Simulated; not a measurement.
**Geometry relaxation of CuO (part 1 of 3)**

System: CuO (slab, 8 atoms in the cell).
Method: DFT PBEsol, scalar-relativistic, plane waves, PAW, no spin polarisation.

The structure derives from an entry of the Crystallography Open Database. The input holds or restrains some coordinates. It belongs to a series of runs on one base structure; here: clean slab, lower half held.

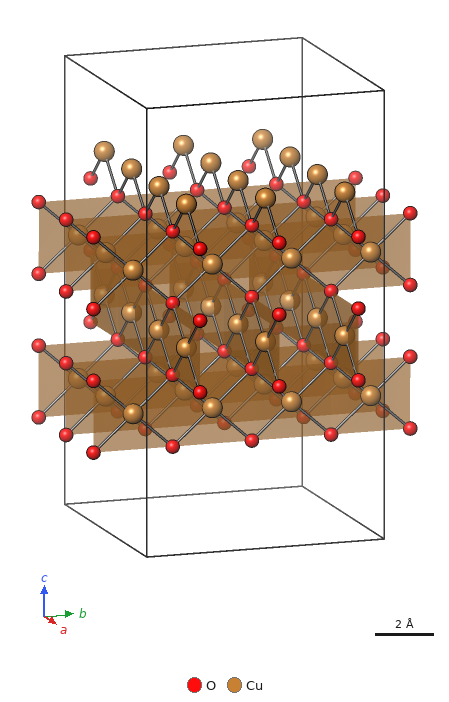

Figure 1. The input geometry (polyhedral view of the 3 × 3 repeat of the cell, with the vacuum cut short, seen slightly off an axis; polyhedra are completed across the faces of the cell). An atom can appear more than once, as a periodic image.

## Results in brief

```tsv
quantity	value
outcome	converged under the restraints of the input
electrons treated	100
free energy	−28590.1884 eV
work function, top face	4.68 eV
work function, bottom face	8.46 eV
Fermi energy	0.396 eV
gap on the k-point mesh	none (metallic)
final volume	217.03 Å³
work function (upper face)	4.68 eV
largest force (length of the vector) at the end, held atoms and coordinates included	2.295 eV/Å
hardware	4 threads of Intel Xeon @ 2.50GHz (Skylake/Cascade Lake), 192 GiB of memory available, shared host
wall time	2.5 min (CPU time 9.5 min)
peak memory	0.96 GiB
```

## Remarks

Warnings of the run: the exchange-correlation potential is rough where the density is thin. The run has no spin polarisation, so a magnetic state may lie lower.

## The input
```yaml
crystal:
  lattice:
    - [2.8941129938, 0.0, 0.0]
    - [0.0116739599, 2.8940894491, 0.0]
    - [0.0, 0.0, 25.9110424567]
  atoms:
    - { symbol: O, position: [0.5000182939, 0.5000980343, 0.3280454661] }
    - { symbol: Cu, position: [0.5001163282, 0.0001163282, 0.3771753329] }
    - { symbol: O, position: [0.5002143625, 0.5001346221, 0.4263051998] }
    - { symbol: Cu, position: [0.0002326564, 0.5002326564, 0.4754350666] }
    - { symbol: O, position: [0.5002509502, 0.5003306906, 0.5245649334] }
    - { symbol: Cu, position: [0.5003489845, 0.0003489845, 0.5736948002] }
    - { symbol: O, position: [0.5004470188, 0.5003672784, 0.6228246671] }
    - { symbol: Cu, position: [0.0004653127, 0.5004653127, 0.6719545339] }
basis:
  ecutwfc: 420
kpoints:
  mp_grid: { grid: [10, 10, 1] }
hamiltonian:
  xc: pbesol
scf:
  occupations: { method: gaussian, width: 0.1 }
output:
  forces: true
  eigenvalues: true
  write_density: true
  write_potential: true
  elf: true
  volumetric_format: npy
relax:
  adjacent_minimum: "off"
  f_tol: 0.03
  max_steps: 70
  constraints: [{ sites: [0, 1, 2, 3] }]
efield:
  axis: 3
  dipole_correction: true
  ramp_width: 0.04
```

Launched with:
```bash
dft run input.yaml --threads 4 --pin off --max-ram 10240MiB --backend cpu --events-out ev --progress --plain --runs-dir out
```

## Output
```
Engine: dft, x86_64-unknown-linux-gnu
Pseudopotentials: kind: paw
Pseudopotential: O, paw, valence charge 6, recommended cutoff 420 eV (normal), O.paw
Pseudopotential: Cu, paw, valence charge 19, recommended cutoff 420 eV (normal), Cu.paw
Functional definition: PBEsol
  exchange = pbesol_x
  correlation = pbesol_c
Crystal: 8 atoms, lattice volume = 217.026 Å³
Basis set: ecut = 420 eV, 4203 PW (Γ), exchange–correlation on 40×40×360 points (8 copies of the dense FFT grid, shifted against one another)
Bands: 60, of which v1, the nominal top of the filled ones, is band 50 counted from 1 (49 counted from 0)
Symmetry: 1 space group operations
Space group: P1 (ITA 1), of the structure as read, at distance tolerance 6.0e-5 Å
k-points: 52 of 100 (time reversal used)
Non-local potential: O, projectors of the file, l = 0: 2, l = 1: 2, l = 2: 1
Non-local potential: Cu, projectors of the file, l = 0: 3, l = 1: 2, l = 2: 3, l = 3: 1
PAW form: soft (Blöchl's): semilocal exchange-correlation on the pseudo side does not see the compensation charge
PAW frozen core: O, regenerated for the run's functional, and the local potential with it (the file was generated under x = pbe(κ = 0.804, μ = 0.2195149727645171), c = pbe(β = 0.06672455060314922))
PAW frozen core: Cu, regenerated for the run's functional, and the local potential with it (the file was generated under x = pbe(κ = 0.804, μ = 0.2195149727645171), c = pbe(β = 0.06672455060314922))
PAW one-centre angular grid: O, 110 points (default); XC on 64 Gauss nodes
PAW one-centre angular grid: Cu, 590 points (default); XC on 64 Gauss nodes
Initial density: superposition of atomic densities (neutral atoms: chi_scale 0, normalization atom), corrected by the library's trained network
Initial wavefunctions: pseudopotential atomic-orbital guess
Functional: x = pbesol(κ = 0.804, μ = 0.12345679012345678), c = pbesol(β = 0.046)
SCF iter   1: F=—  HF=-28590.298575 eV  |F-HF|=—  |Δ(HF+E_count)|=         —  Δρ=2.81e-2  dr2=7.56e0  ethr=1.77e-3  p=0.174 e·Å  D=1.45e-1 V/Å  ΔV_dip=-3.77 eV  dr2_dipole=2.89e0  V_vac-E_F(+/−)=4.55/8.32 eV  ⟨swp⟩=7.8  Hψ=13591  notcnv=0  defer=70
efield: sawtooth ramp at fractional position 0.9800 (placed from the atoms, in the widest stretch of the axis that holds none; the zero of the levels goes with the place), width 0.0400; the density the first Hamiltonian is built on has a dipole p = 0.174 e·Å; the dipole correction subtracts the counter field D = 1.45e-1 V/Å, which shifts the + side's vacuum level by -3.77 eV against the − side's; the planar-averaged density in the ramp window peaks in size at 8.4e-6 e/Å³
preconditioner: auto → LDOS  [metal: Δε(μ)=0.008 eV  Ē_g=9.770 eV  σ=0.100 eV  W_gap=0.04  n_scr=54 (ndim 8)  ℏωp=20.8 eV  f_vac=0.564  D(μ)=6.85/eV (n_scr^D=54)  β→1.0]
SCF iter   2: F=—  HF=-28590.251092 eV  |F-HF|=—  |Δ(HF+E_count)|=   4.75e-2  Δρ=2.26e-2  dr2=6.55e-1  ethr=1.77e-3  p=0.159 e·Å  D=1.33e-1 V/Å  ΔV_dip=-3.44 eV  dr2_dipole=1.16e-3  V_vac-E_F(+/−)=5.02/8.46 eV  ⟨swp⟩=2.0  Hψ=5215  notcnv=0  defer=140
SCF iter   3: F=—  HF=-28590.147786 eV  |F-HF|=—  |Δ(HF+E_count)|=   1.03e-1  Δρ=6.26e-3  dr2=2.71e-1  ethr=6.55e-4  p=0.170 e·Å  D=1.41e-1 V/Å  ΔV_dip=-3.66 eV  dr2_dipole=1.02e-1  V_vac-E_F(+/−)=4.75/8.41 eV  ⟨swp⟩=2.0  Hψ=4411  notcnv=0  defer=140
SCF iter   4: F=—  HF=-28590.155529 eV  |F-HF|=—  |Δ(HF+E_count)|=   7.74e-3  Δρ=4.16e-3  dr2=2.90e-2  ethr=2.71e-4  p=0.168 e·Å  D=1.40e-1 V/Å  ΔV_dip=-3.62 eV  dr2_dipole=5.39e-6  V_vac-E_F(+/−)=4.81/8.44 eV  ⟨swp⟩=2.0  Hψ=3780  notcnv=0  defer=134
SCF iter   5: F=—  HF=-28590.156777 eV  |F-HF|=—  |Δ(HF+E_count)|=   1.25e-3  Δρ=1.98e-3  dr2=6.95e-3  ethr=2.90e-5  p=0.169 e·Å  D=1.41e-1 V/Å  ΔV_dip=-3.65 eV  dr2_dipole=1.36e-5  V_vac-E_F(+/−)=4.80/8.45 eV  ⟨swp⟩=1.6  Hψ=3495  notcnv=0  defer=133
SCF iter   6: F=—  HF=-28590.157321 eV  |F-HF|=—  |Δ(HF+E_count)|=   5.44e-4  Δρ=1.33e-3  dr2=3.30e-3  ethr=6.95e-6  p=0.169 e·Å  D=1.41e-1 V/Å  ΔV_dip=-3.66 eV  dr2_dipole=2.75e-5  V_vac-E_F(+/−)=4.80/8.46 eV  ⟨swp⟩=1.9  Hψ=3567  notcnv=0  defer=133
SCF iter   7: F=—  HF=-28590.157427 eV  |F-HF|=—  |Δ(HF+E_count)|=   1.07e-4  Δρ=6.40e-4  dr2=1.26e-3  ethr=3.30e-6  p=0.170 e·Å  D=1.42e-1 V/Å  ΔV_dip=-3.67 eV  dr2_dipole=3.30e-4  V_vac-E_F(+/−)=4.79/8.46 eV  ⟨swp⟩=1.6  Hψ=3132  notcnv=0  defer=133
SCF iter   8: F=—  HF=-28590.157465 eV  |F-HF|=—  |Δ(HF+E_count)|=   3.76e-5  Δρ=1.43e-4  dr2=5.13e-5  ethr=1.26e-6  p=0.170 e·Å  D=1.42e-1 V/Å  ΔV_dip=-3.67 eV  dr2_dipole=1.03e-5  V_vac-E_F(+/−)=4.79/8.46 eV  ⟨swp⟩=1.5  Hψ=3105  notcnv=0  defer=133
SCF iter   9: F=-28590.157506 eV  HF=-28590.157519 eV  |F-HF|=1.31e-5  |Δ(HF+E_count)|=   5.45e-5  Δρ=8.25e-5  dr2=1.90e-5  ethr=2.25e-8  p=0.170 e·Å  D=1.42e-1 V/Å  ΔV_dip=-3.67 eV  dr2_dipole=4.38e-9  V_vac-E_F(+/−)=4.79/8.46 eV  ⟨swp⟩=23.0  Hψ=34447  notcnv=0
SCF 1 converged in 9 iterations: F = -28590.157506 eV  dr2 = 1.90e-5
  greatest PAW one-centre occupation: 1.000 electrons in one spin orbital (limit 2), on the Cu atom at site 7 (counted from 0), in its partial waves of l = 0
relax step   1: F+E_penalty+E_count = -28590.15750619 eV  Δ(F+E_penalty+E_count) = +0.000e0 eV  max|allowed force component| = 6.338e-1 eV/Å  Δτ_max = 0.0000 Å  (9 SCF iters, dr2 threshold 2.25e-5 eV, accepted)
Initial density: handed on by an earlier stage of this run
Initial wavefunctions: those handed on with the density
iter 1 solved again at ethr=1.87e-4 eV; its pass at ethr=3.10e-3 eV (dr2=1.87e-1 eV) is discarded
SCF iter   1: F=—  HF=-28590.175612 eV  |F-HF|=—  |Δ(HF+E_count)|=         —  Δρ=4.85e-3  dr2=1.80e-1  ethr=1.87e-4  p=0.170 e·Å  D=1.42e-1 V/Å  ΔV_dip=-3.67 eV  dr2_dipole=6.90e-2  V_vac-E_F(+/−)=4.78/8.45 eV  ⟨swp⟩=1.0  Hψ=8303  notcnv=0  defer=122
efield: sawtooth ramp at fractional position 0.9800 (handed on by an earlier solve), width 0.0400; the density the first Hamiltonian is built on has a dipole p = 0.170 e·Å; the dipole correction subtracts the counter field D = 1.42e-1 V/Å, which shifts the + side's vacuum level by -3.67 eV against the − side's; the planar-averaged density in the ramp window peaks in size at 3.7e-6 e/Å³
preconditioner: auto → LDOS  [metal: Δε(μ)=0.006 eV  Ē_g=9.833 eV  σ=0.100 eV  W_gap=0.04  n_scr=54 (ndim 8)  ℏωp=20.8 eV  f_vac=0.565  D(μ)=7.85/eV (n_scr^D=64)  β→1.0]
SCF iter   2: F=—  HF=-28590.170907 eV  |F-HF|=—  |Δ(HF+E_count)|=   4.70e-3  Δρ=1.64e-3  dr2=9.52e-3  ethr=1.80e-4  p=0.168 e·Å  D=1.40e-1 V/Å  ΔV_dip=-3.63 eV  dr2_dipole=3.14e-3  V_vac-E_F(+/−)=4.82/8.46 eV  ⟨swp⟩=2.0  Hψ=3228  notcnv=0  defer=122
SCF iter   3: F=—  HF=-28590.172767 eV  |F-HF|=—  |Δ(HF+E_count)|=   1.86e-3  Δρ=3.03e-3  dr2=2.47e-2  ethr=9.52e-6  p=0.172 e·Å  D=1.43e-1 V/Å  ΔV_dip=-3.72 eV  dr2_dipole=4.66e-3  V_vac-E_F(+/−)=4.74/8.45 eV  ⟨swp⟩=2.1  Hψ=5821  notcnv=0  defer=122
SCF iter   4: F=—  HF=-28590.171796 eV  |F-HF|=—  |Δ(HF+E_count)|=   9.71e-4  Δρ=8.63e-4  dr2=2.79e-3  ethr=9.52e-6  p=0.171 e·Å  D=1.42e-1 V/Å  ΔV_dip=-3.69 eV  dr2_dipole=7.84e-4  V_vac-E_F(+/−)=4.77/8.46 eV  ⟨swp⟩=2.0  Hψ=4835  notcnv=0  defer=122
SCF iter   5: F=—  HF=-28590.171868 eV  |F-HF|=—  |Δ(HF+E_count)|=   7.12e-5  Δρ=2.65e-4  dr2=1.79e-4  ethr=2.79e-6  p=0.171 e·Å  D=1.42e-1 V/Å  ΔV_dip=-3.69 eV  dr2_dipole=7.15e-6  V_vac-E_F(+/−)=4.77/8.46 eV  ⟨swp⟩=2.0  Hψ=3482  notcnv=0  defer=122
SCF iter   6: F=—  HF=-28590.171927 eV  |F-HF|=—  |Δ(HF+E_count)|=   5.98e-5  Δρ=2.57e-4  dr2=1.50e-4  ethr=1.79e-7  p=0.171 e·Å  D=1.42e-1 V/Å  ΔV_dip=-3.69 eV  dr2_dipole=9.32e-8  V_vac-E_F(+/−)=4.77/8.46 eV  ⟨swp⟩=2.0  Hψ=4459  notcnv=0  defer=122
SCF iter   7: F=-28590.171926 eV  HF=-28590.171927 eV  |F-HF|=1.18e-6  |Δ(HF+E_count)|=   1.99e-7  Δρ=9.12e-5  dr2=1.65e-5  ethr=2.51e-8  p=0.171 e·Å  D=1.42e-1 V/Å  ΔV_dip=-3.69 eV  dr2_dipole=3.04e-7  V_vac-E_F(+/−)=4.77/8.46 eV  ⟨swp⟩=19.4  Hψ=32406  notcnv=0
SCF 2 converged in 7 iterations: F = -28590.171926 eV  dr2 = 1.65e-5
  Residual-converged pass: ⟨swp⟩=1.0  Hψ=3328  notcnv=0  max |occ|·‖R‖ = 7.1e-9 eV (tolerance 1.0e-8 eV)  dr2=1.65e-5  dr2_onsite=2.15e-6  max |Δocc| = 1.9e-11
relax step   2: F+E_penalty+E_count = -28590.17192591 eV  Δ(F+E_penalty+E_count) = -1.442e-2 eV  max|allowed force component| = 4.678e-1 eV/Å  Δτ_max = 0.0325 Å  (7 SCF iters, dr2 threshold 2.51e-5 eV, accepted)
iter 1 solved again at ethr=1.40e-3 eV; its pass at ethr=3.10e-3 eV (dr2=1.40e0 eV) is discarded
```
